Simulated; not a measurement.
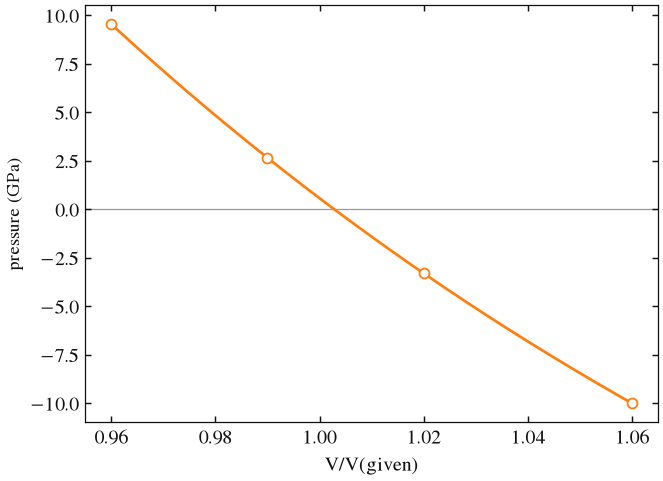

The picture above shows the pressure against V/V(given) for AlN, space group P6_3mc (No. 186).

The given structure:
```yaml
crystal:
  lattice:
    - [3.11100, 0.00000, 0.00000]
    - [-1.55550, 2.69420, 0.00000]
    - [0.00000, 0.00000, 4.97800]
  atoms:
    - { symbol: Al, position: [0.33333, 0.66667, 0.00000] }
    - { symbol: Al, position: [0.66667, 0.33333, 0.50000] }
    - { symbol: N, position: [0.33333, 0.66667, 0.38500] }
    - { symbol: N, position: [0.66667, 0.33333, 0.88500] }
```

Computed with an electronic-structure code: periodic Kohn-Sham DFT of a crystal at fixed atoms, scaled to the stated factor times the given cell; pressure positive in compression. Level: PBEsol.

- method: frozen-core PAW
- relativity: scalar
- k mesh: 10×10×6
- occupations: Fermi–Dirac
- smearing width: 0.03 eV
- wave cutoff: 420 eV
- PAW set: soft_2

V(given) is 10.43 Å³/atom.

From this curve and the settings, what does the calculation give for the largest field gradient Vzz at the same points?

The largest field gradient Vzz falls from 0.865 1e21 V/m² at V/V(given) 0.96 to 0.777 1e21 V/m² at 1.06.

```
V/V(given)  largest field gradient Vzz (1e21 V/m²)
      0.96                                   0.865
      0.99                                   0.836
      1.02                                   0.810
      1.06                                   0.777
```

Limits of the calculation: PAW files made with PBE; the atomic fractions, and in a volume scan the shape, are frozen while scaling, which makes layered, chain and framework solids too stiff.

Run times: 4 timed runs behind this (inputs of 4 atoms) needed 4 to 4.8 s of wall time each, on one thread of Arm Neoverse V1. Launch command: `dft run input.yaml --threads 1 --pin off --max-ram 4096MiB --backend cpu --events-out ev --progress --plain --runs-dir out`. The hosts were shared, and the program was a development build.
